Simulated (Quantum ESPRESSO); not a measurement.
**A series of single points on CuO**

System: CuO (Cccm, 4 atoms in the cell).
Method: Kohn-Sham DFT of a periodic cell, PBEsol, GBRV 1.5 PBEsol, no spin polarisation (Quantum ESPRESSO 7.5).

The 7 runs differ only in the geometry, by an even scaling of the cell at fixed fractional positions. The structure derives from a Materials Project entry.

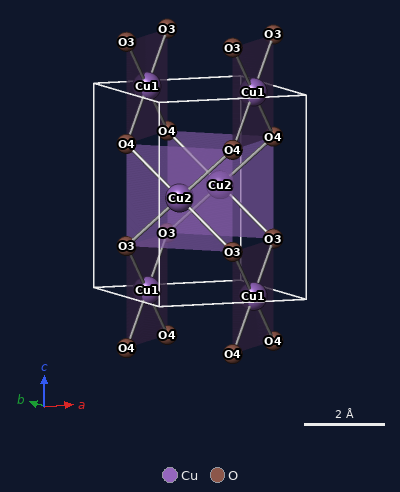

Figure 1. The structure of run 4 (polyhedral view of the cell 2 times as large as that of the calculation, set on its symmetry axes, seen slightly off an axis; polyhedra are completed across the faces of the cell; atoms are numbered from 1 in the order of the input). An atom can appear more than once, as a periodic image.

**The input of run 4**
```
&CONTROL
  calculation = 'scf'
  prefix = 'pwscf'
  outdir = './tmp'
  pseudo_dir = './pseudo'
  tprnfor = .true.
  tstress = .true.
  disk_io = 'low'
/
&SYSTEM
  ibrav = 0
  celldm(1) = 8
  nat = 4
  ntyp = 2
  ecutwfc = 56
  ecutrho = 448
  nbnd = 34
  occupations = 'smearing'
  smearing = 'fd'
  degauss = 0.00367493
/
&ELECTRONS
  conv_thr = 8d-10
  electron_maxstep = 120
  mixing_beta = 0.5
/
ATOMIC_SPECIES
Cu    63.5460 cu_pbesol_v1.2.uspp.F.UPF
O     15.9990 o_pbesol_v1.2.uspp.F.UPF
CELL_PARAMETERS alat
  0.4702980303617  -0.5087024619610   0.0000000000000
  0.4702980303617   0.5087024619610   0.0000000000000
  0.0000000000000   0.0000000000000   1.2179114797862
ATOMIC_POSITIONS crystal
Cu     0.5000000000    0.0000000000    0.0000000000
Cu     0.0000000000    0.5000000000    0.5000000000
O      0.5000000000    0.5000000000    0.2500000000
O      0.5000000000    0.5000000000    0.7500000000
K_POINTS automatic
9 9 5 0 0 0
```

**File pp_density.in of run 4**
```
&INPUTPP
  prefix = 'pwscf'
  outdir = './tmp'
  filplot = 'density.dat'
  plot_num = 0
/
&PLOT
  nfile = 1
  filepp(1) = 'density.dat'
  iflag = 3
  output_format = 6
  fileout = 'density.cube'
/
```

**File pp_potential.in of run 4**
```
&INPUTPP
  prefix = 'pwscf'
  outdir = './tmp'
  filplot = 'potential.dat'
  plot_num = 11
/
&PLOT
  nfile = 1
  filepp(1) = 'potential.dat'
  iflag = 3
  output_format = 6
  fileout = 'potential.cube'
/
```

Command:
```bash
OMP_NUM_THREADS=1 mpirun -n 2 pw.x -nk 2 -in pw.in > pw.out
OMP_NUM_THREADS=1 mpirun -n 1 pp.x -in pp_density.in > pp_density.out
OMP_NUM_THREADS=1 mpirun -n 1 pp.x -in pp_potential.in > pp_potential.out
```

Lattice vectors (Å) and fractional positions of run 4:
```
   1.990968   -2.153550    0.000000
   1.990968    2.153550    0.000000
   0.000000    0.000000    5.155928
Cu  0.500000 -0.000000  0.000000
Cu -0.000000  0.500000  0.500000
O   0.500000  0.500000  0.250000
O   0.500000  0.500000  0.750000
```

Run 5 has the same physical settings and fractional positions; its lattice vectors (Å) are:
```
   2.004154   -2.167812    0.000000
   2.004154    2.167812    0.000000
   0.000000    0.000000    5.190074
```

**Results, with one run withheld**

```tsv
run	volume per atom (Å³)	free energy per atom, from the lowest run given (meV)	pressure (GPa)
1	10.390	4.92	5.14
2	10.611	0.00	1.11
3	10.832	0.31	−2.38
4	11.053	5.25	−5.57
5	11.274	?	?
6	11.496	27.05	−10.84
7	11.717	43.04	−13.08
```

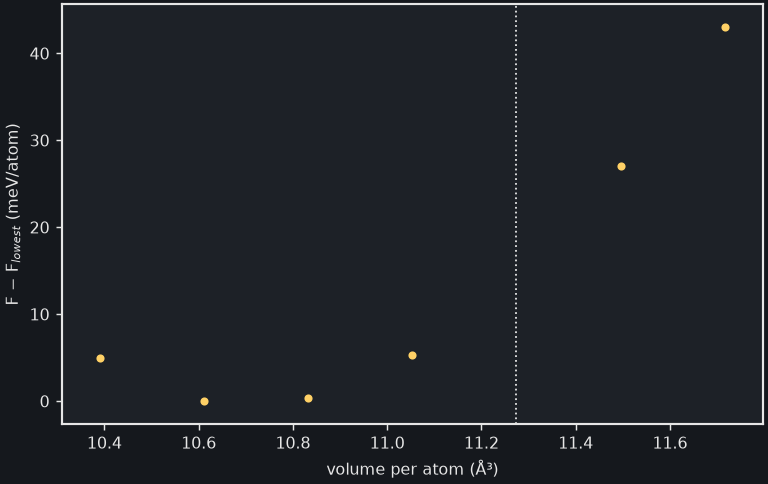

Figure 2. Free energy per atom of the runs given; the dotted line marks run 5.

Fit the runs given and predict run 5.

A cubic polynomial in V^(−2/3) (the Birch–Murnaghan form), fitted to the 6 runs given, misses them by at most 0.01 meV per atom. With x = V^(−2/3) − 0.20218 Å⁻², it reads F = 3.664 − 2241.3 x + 3.0224e+05 x² + 5.2409e+05 x³ (meV per atom). At run 5 it gives 14.29 meV per atom, and the run itself gives 14.32. The slope of the fit gives a pressure −dF/dV of −7.94 GPa there, and the run prints −8.41 GPa. The two needn't agree exactly: the fit is approximate, and the printed stress carries an error of its own. The fit has its minimum at 10.707 Å³ per atom, where V d²F/dV² gives 174 GPa. Cell shape and fractional positions are held, so this is the stiffness under even scaling; the relaxed bulk modulus wasn't computed.

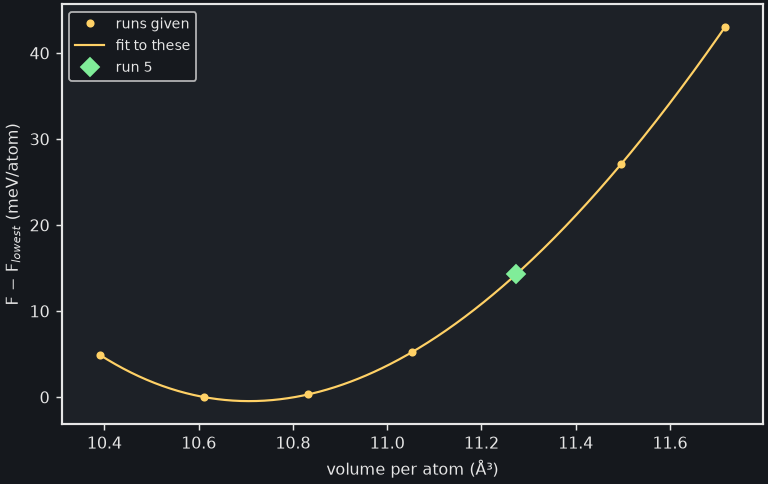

Figure 3. The fit and the withheld run.

**Some lines of the output (run 5)**
```
[...]
     total energy              =    -871.36285407 Ry
     total energy              =    -871.36572783 Ry
     total energy              =    -871.36365507 Ry
     total energy              =    -871.36344798 Ry
     total energy              =    -871.36375588 Ry
     total energy              =    -871.36376956 Ry
     total energy              =    -871.36376959 Ry
     total energy              =    -871.36376961 Ry
     total energy              =    -871.36376962 Ry
     the Fermi energy is    10.0123 ev
!    total energy              =    -871.36376962 Ry
     The total energy is F=E-TS. E is the sum of the following terms:
     Computing stress (Cartesian axis) and pressure
          total   stress  (Ry/bohr**3)                   (kbar)     P=      -84.13
```

Notes: The run has no spin polarisation, so a magnetic state may lie lower.

Timing: 7 timed runs behind this (PBEsol single point; inputs of 4 atoms) took 63 s to 1.8 min of wall time each (median 93 s), on 2 MPI ranks of Arm Neoverse V1. The hosts were shared with other jobs.
